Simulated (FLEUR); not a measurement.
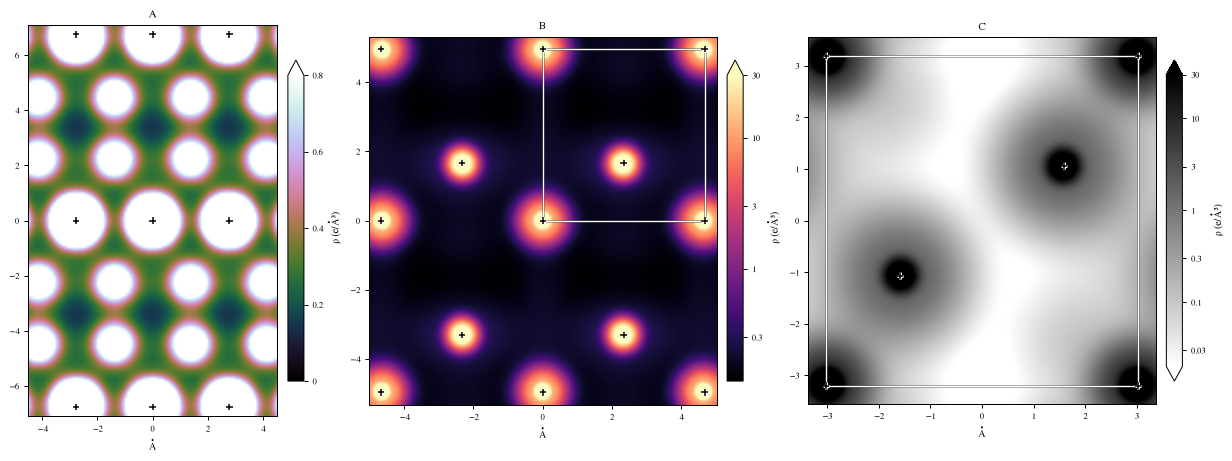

The electron density of 3 systems, each on a plane through atoms (crosses mark nuclei in the plane).

The calculation used Kohn-Sham DFT of a periodic cell, PBEsol, all-electron (FLEUR).

System 1: ZrS2, the (110) plane of the conventional cell. Space group P-3m1; a structure from a database of computed crystals, not necessarily the ambient phase.

System 2: TiAl, the (110) plane of the conventional cell. Space group P-6m2; a structure from a database of computed crystals, not necessarily the ambient phase.

System 3: IrPt, the (010) plane of the conventional cell. Space group R-3m; a structure from a database of computed crystals, not necessarily the ambient phase.

```
Pt Ir
1.0
     2.78485    0.00000    0.00000
    -1.39242    2.41175    0.00000
     0.00000    0.00000   13.49909
Pt Ir
3 3
Direct
  0.33333 0.66667 0.16667
  0.00000 0.00000 0.50000
  0.66667 0.33333 0.83333
  0.00000 0.00000 0.00000
  0.66667 0.33333 0.33333
  0.33333 0.66667 0.66667
```

Q: Match each panel to its system.

A: Panel A is system 3, IrPt: the plane holds Pt and Ir. Pt–Pt (2.78 Å): ρ is about 0.37 e/Å³ halfway. Panel B is system 2, TiAl: the plane holds Ti and Al. Ti–Al (2.87 Å): ρ at the midpoint is about 0.2 e/Å³. Panel C is system 1, ZrS2: the plane holds Zr and S. Zr–S (2.57 Å): ρ is about 0.43 e/Å³ halfway.

Run times: 3 timed runs behind this (PBEsol single point; inputs of 2 to 3 atoms) took 2.2 to 8.8 min of wall time each, on 1 to 4 threads or MPI ranks of various AMD EPYC and Arm Neoverse processors. Launch command of the longest: `inpgen -f crystal.txt -profile fastHighL; fleur_MPI`. The hosts were shared with other jobs, which can slow a run.
